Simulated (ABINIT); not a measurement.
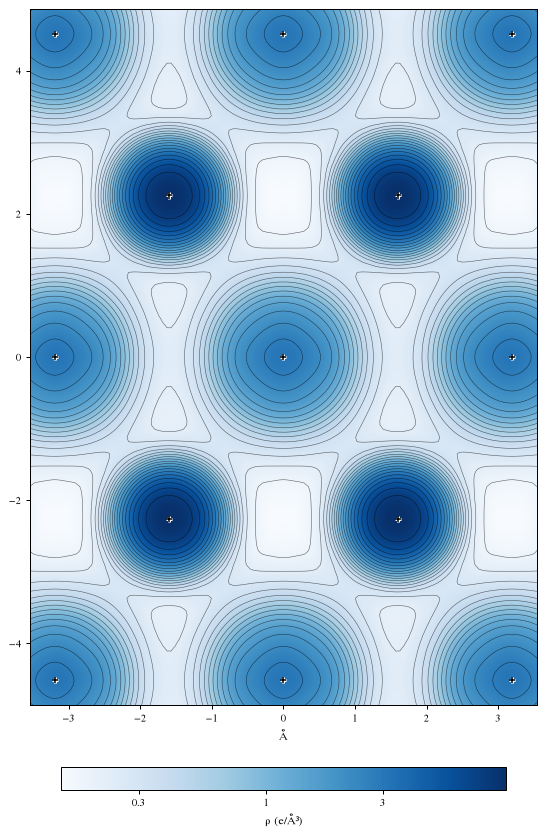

The valence pseudo-density on a plane through atoms (crosses mark nuclei in the plane).

Level of theory: Kohn-Sham DFT of a periodic cell, PBEsol, JTH PAW PBE v2.0 (ABINIT).

Candidates:
A. TiPt, a = 3.19 Å, b = 3.19 Å, c = 3.19 Å, α = 90.00°, β = 90.00°, γ = 90.00°. Space group Pm-3m; computed pressure about −9 GPa in this cell.
B. PtSe₂, a = 3.72 Å, b = 3.72 Å, c = 5.06 Å, α = 90.00°, β = 90.00°, γ = 120.00°. Space group P-3m1; not relaxed (largest force 0.4 eV/Å); computed pressure about 3 GPa in this cell.

> Which candidate gave the map?

Candidate A: TiPt on the (011̄) plane of the conventional cell, which holds Pt and Ti. Ti–Pt (2.76 Å): ρ at the midpoint is about 0.31 e/Å³.

Time and hardware: of two timed runs behind this (inputs of 2 to 3 atoms), the shorter took 54 s of wall time and the longer 68 s, on one thread of Arm Neoverse V1 or Intel Xeon 6975P-C (Granite Rapids). The hosts were shared, so the times are rough.
